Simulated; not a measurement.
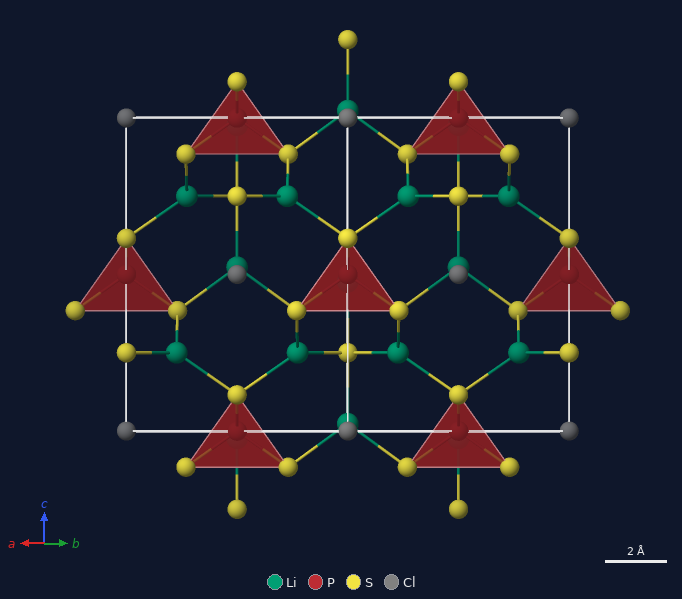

Crystal structure, polyhedral style, seen along [110]. Atoms at the boundary of the conventional unit cell (the box) are drawn once for each face, edge or corner they touch. A few atoms beyond the faces are included.

Cell parameters: a = 10.28 Å, b = 10.28 Å, c = 10.28 Å, α = 90.00°, β = 90.00°, γ = 90.00°.

The composition is Li6PS5Cl.

Q: State the lattice type.

A: Face-centred cubic.

Q: What does the coordination shell of P look like?

A: Each P has four S in a tetrahedral arrangement at about 2.1 Å.

Q: How are the polyhedra built and linked?

A: The polyhedra are PS4 tetrahedra; they share no atoms with one another.

Provenance: a structure listed in the Materials Project. Earlier steps of the study may have refined or changed the cell and positions. The program was used for an electronic-structure calculation on it.

Cost: the run behind this (13 atoms in its input) took 39 s of wall time on one thread of Arm Neoverse V1. The host was shared, so the time is rough. The program was a development build.
